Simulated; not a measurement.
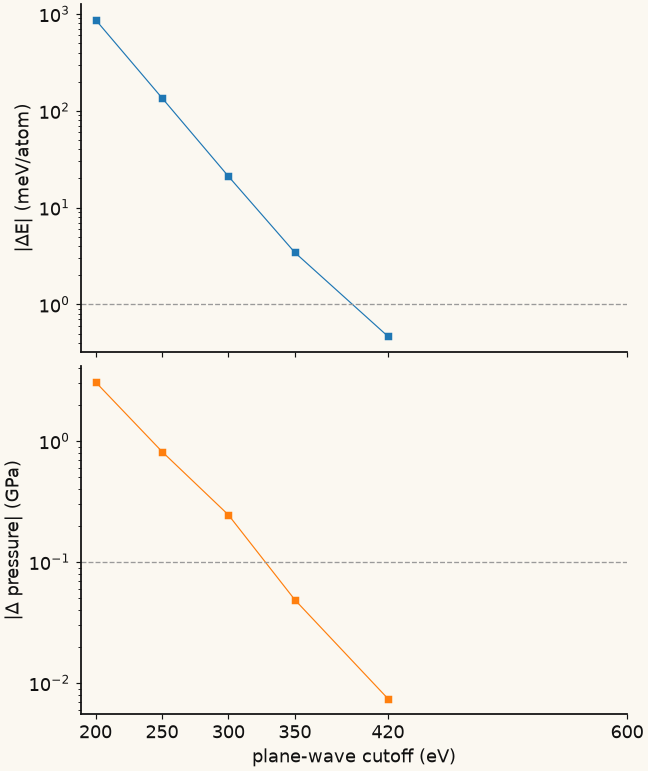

Scan of the plane-wave cutoff (density cutoff scaled with it).
- system: ZrS (P1, 2 atoms in the cell)
- method: unnamed code, DFT PBEsol, scalar-relativistic, plane waves, PAW; 10×10×10 k-mesh, Gaussian smearing of 0.1 eV
ΔE is the free energy less its value at the largest setting, 600 eV.
Dashed lines or grey bands mark the tolerance: 1 meV/atom and 0.1 GPa.
The pressure holds the program's Pulay correction for the finite basis; without it, low cutoffs would be much further off.
The atoms sit off their equilibrium sites.

> What is enough for the free energy to 1 meV/atom?

The free energy is within 1 meV/atom of the largest setting's value from 420 eV on. It is off by 870 meV/atom at 200 eV, 21 meV/atom at 300 eV and 3.4 meV/atom at 350 eV (always above it). The smaller bases give higher energies, which fall towards the limit as the basis grows.

> And the pressure, to 0.1 GPa?

The pressure is within 0.1 GPa of the largest setting's value from 350 eV on. It is off by 3.1 GPa at 200 eV, 0.82 GPa at 250 eV and 0.25 GPa at 300 eV (always above it).

Timing: 6 timed runs behind this (PBEsol single point; inputs of 2 atoms) needed 17 to 62 s of wall time each (median 28 s), on one thread of Arm Neoverse V1. The hosts were shared, so the times are rough. The program was a development build.
